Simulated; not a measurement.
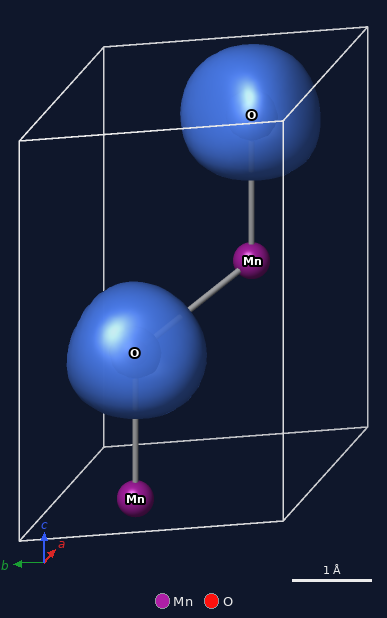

Figure 1: MnO. Isosurface of the electron localisation function at 0.65 (blue), seen at an oblique angle. Only the valence region is drawn (cores and ρ < 0.01 e/Å³ removed). Sticks mark near contacts.

Space group P6₃mc; not relaxed (largest force 0.5 eV/Å); computed pressure about −6 GPa in this cell; the SCF solution may not be the lowest one; the program warned that another magnetic order may lie lower; spin-polarised.

Computed with an electronic-structure code, Kohn-Sham DFT of a periodic cell, PBEsol, built-in PAW.

Core electrons are frozen (PAW), and the valence fields are smoothed inside the atomic spheres.

Q: Where are the electrons localised?

A: The ELF exceeds this value in two regions wrapped around O (the valence shell of each), counted in one cell of 4 atoms. Any copies at cell faces, edges or corners count once.

Values along some short contacts:
Mn–O (2.00 Å): the ELF peaks at about 0.85 in the valence shell of O, 0.6 Å from its nucleus, and is about 0.20 at the midpoint: no shared electron pair shows on this line. Mn–O (2.12 Å): the ELF peaks at about 0.85 in the valence shell of O, 0.6 Å from its nucleus, and is about 0.15 at the midpoint: no shared electron pair shows on this line.

Q: How are the moments arranged in this solution?

A: Parallel moments (a ferromagnetic arrangement) in this solution; site moments Mn: +3.9 μB (×2) in one cell of 4 atoms, with smaller moments on other sites: O (up to +0.21 μB).

A run of the PBEsol single point behind this (4 atoms in its input) took 9.5 s of wall time on one thread of Intel Xeon at 2.3 GHz, with a peak memory of 0.44 GiB. The command was `dft run input.yaml --threads 1 --pin off --max-ram 3584MiB --backend cpu --events-out ev --progress --plain --runs-dir out`. The host was shared, and the program was a development build.
